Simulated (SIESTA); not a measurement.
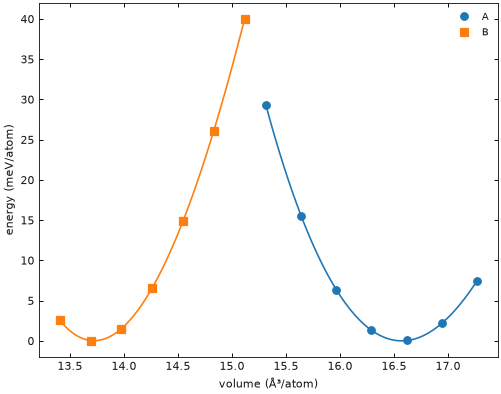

The figure compares two calculations of the energy against volume, each curve from its own zero. The first is for BeS, space group F-43m (No. 216).

The cell holds 2 atoms.

Method: DFT in numerical atomic orbitals with pseudopotentials, no spin polarisation; energies at scaled volumes of the given cell, shape and fractions fixed, counted from the fit's minimum, third-order Birch-Murnaghan fit (SIESTA 5.4.2). Level: LDA.

- k mesh: 9×9×9
- occupations: Fermi–Dirac
- smearing width: 0.05 eV
- potentials: PseudoDojo 0.4 standard, converted to PSML, two zetas on semicore shells
- program settings: basis DZP, mesh cutoff 800 Ry

In the second, S is replaced by Se on all its sites, which gives BeSe in the same structure.

**Which of A and B is the second calculation, and what did the change do?**

A. The equilibrium volume rises from 13.72 to 16.57 Å³/atom (+21 %) and the bulk modulus falls from 106 to 87 GPa (−18 %).

For both, limits of the calculation: mulliken charges of long orbitals; short basis over semicore shells.

V0 and the bulk modulus come from third-order Birch–Murnaghan fits.

Timing: of two timed runs behind this (LDA equation of state; inputs of 2 atoms), the shorter needed 3 min of wall time and the longer 9 min, on one thread of Arm Neoverse V1 or Intel Xeon at 2.5 GHz (Skylake/Cascade Lake). The hosts were shared, so the times are rough.
